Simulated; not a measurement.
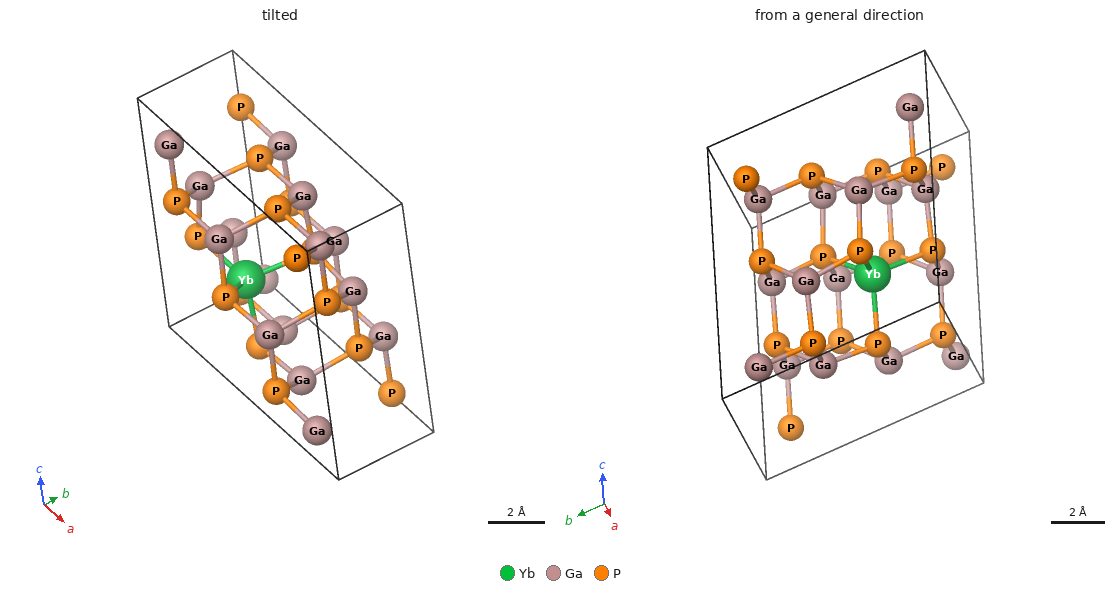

The figure gives a ball-and-stick picture of the atoms, viewed slightly off an axis and from a general direction. One supercell is outlined, and atoms on its boundary appear in each equivalent place. The host is GaP, in a cell of 32 sites, and the cell is neutral.

> How does this supercell depart from the perfect host?

Ytterbium on a gallium site (a substitutional impurity). It is bonded to four P in a distorted tetrahedral arrangement at about 2.7 Å.

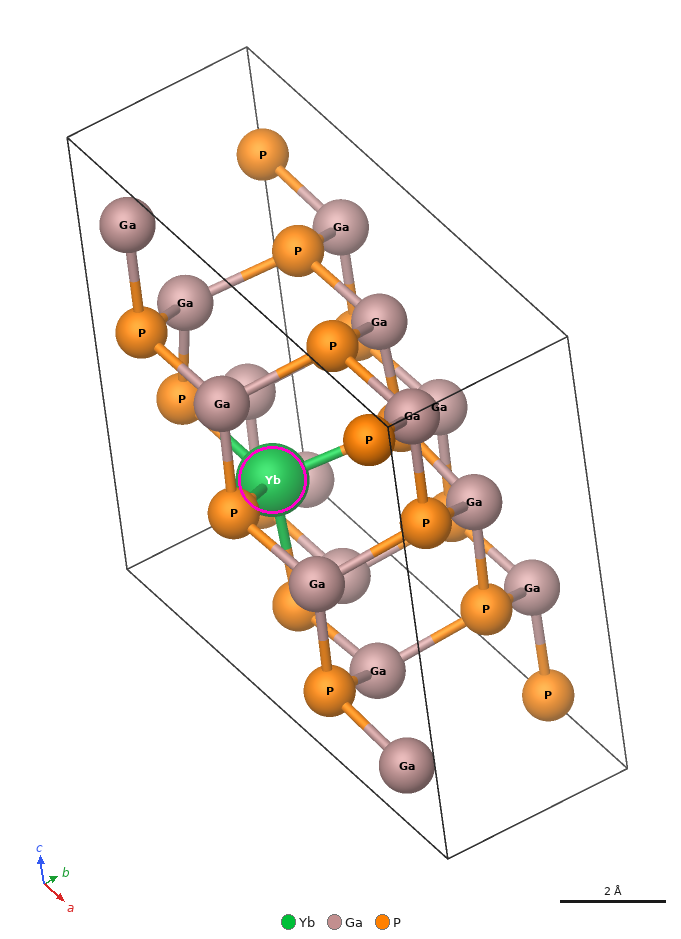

The same cell with a ring at the defect's site.

The atoms were relaxed in the host's cell with DFT PBE+U, scalar-relativistic, plane waves, PAW.

Timing: the PBE+U relaxation behind this (32 atoms in its input) took 90 s on 8 threads of Arm Neoverse V2, with a peak memory of 2.6 GiB. The machine was shared with other jobs. The program was a development build.
